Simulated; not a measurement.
## Electronic structure of NaTaO3 in real space

```
Na Ta O
1.0
     5.52130    0.00000    0.00000
     0.00000    7.77171    0.00000
     0.00000    0.00000    5.45537
Na Ta O
4 4 12
Cartesian
  5.3793 5.8288 5.4308
  0.1420 1.9429 0.0245
  2.6186 5.8288 2.7522
  2.9027 1.9429 2.7031
  0.0000 3.8859 2.7277
  0.0000 0.0000 2.7277
  2.7606 3.8859 0.0000
  2.7606 0.0000 0.0000
  4.3467 3.6117 1.1554
  1.1746 7.4976 4.3000
  1.5860 3.6117 1.5723
  3.9353 7.4976 3.8831
  4.3467 0.2741 1.1554
  1.1746 4.1600 4.3000
  1.5860 0.2741 1.5723
  3.9353 4.1600 3.8831
  2.8370 5.8288 0.3758
  2.6843 1.9429 5.0796
  0.0763 5.8288 2.3519
  5.4450 1.9429 3.1035
```

Space group Pnma; a structure from a database of computed crystals, not necessarily the ambient phase; started from the database structure prototype, which need not be the ambient phase.

These are results of an electronic-structure code, DFT, r2SCAN, plane waves, PAW, not measurements.

The density is the valence pseudo-density of a PAW calculation; it isn't the true density close to the nuclei.

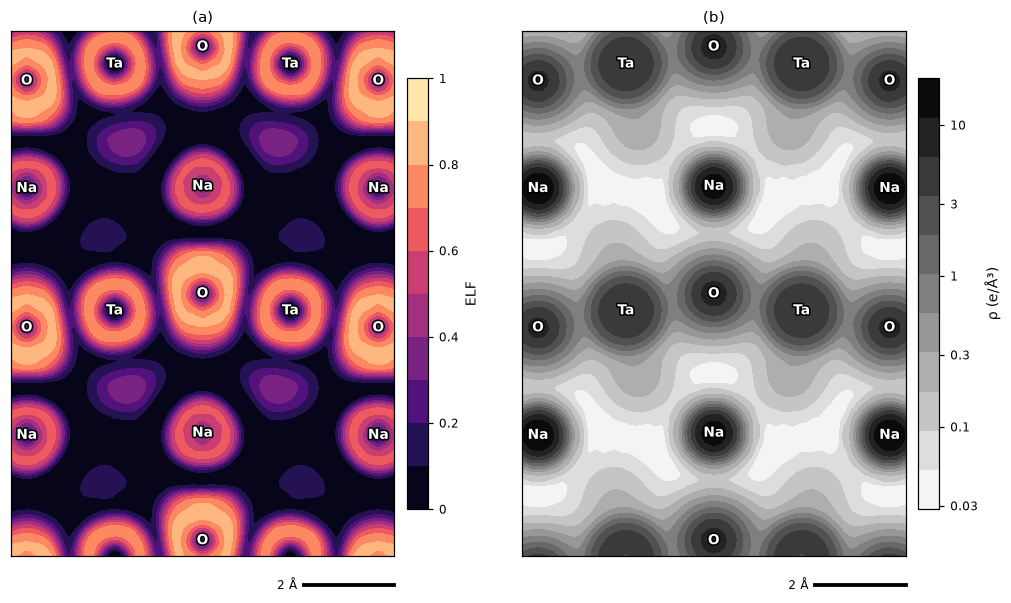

Figure 1. (a) ELF; (b) valence pseudo-density on the (100) plane of the conventional cell.

**Describe what can be read from this map.**

The plane passes through Na, Ta and O nuclei.
Ta–O (1.98 Å): the density is about 0.9 e/Å³ at the midpoint; the ELF peaks at about 0.80 in the valence shell of O, 0.6 Å from its nucleus, and drops to about 0.20 between the two atoms (no localised pair shows between them).
Na–O (2.39 Å): ρ is about 0.15 e/Å³ halfway; the ELF is about 0.15 at the midpoint (a closed-shell, largely ionic contact).
Between the atoms the lowest density in this plane is 0.03 e/Å³.
The features right at Na and Ta lie inside the PAW spheres, where the map follows smoothed inner orbitals and isn't to be read closely.

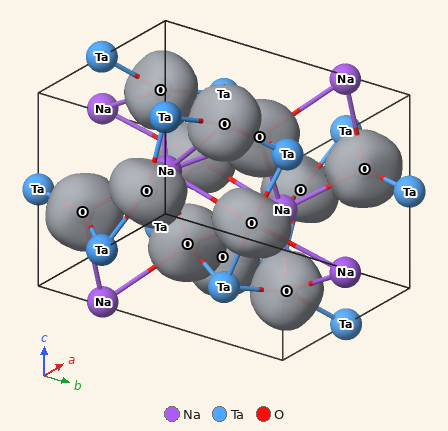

Figure 2. Isosurface of the electron localisation function at 0.6 (grey), seen at an oblique angle. Only the valence region is drawn (cores and ρ < 0.01 e/Å³ removed). Sticks mark near contacts.

**Describe the localisation domains.**

The ELF exceeds this value in twelve regions wrapped around O (the valence shell of each), counted in one cell of 20 atoms. Regions shared between cells count once.

**Does the calculation give a band gap?**

It is gapped, with a Kohn–Sham gap of 3.2 eV on the k-point mesh, an upper bound to the gap of this method.

Timing: the r2SCAN single point behind this (20 atoms in its input) took 67 s on one NVIDIA H100 GPU, with 2 threads of AMD EPYC 7R13 (Zen 3). The host was shared, so the time is rough. The program was a development build.
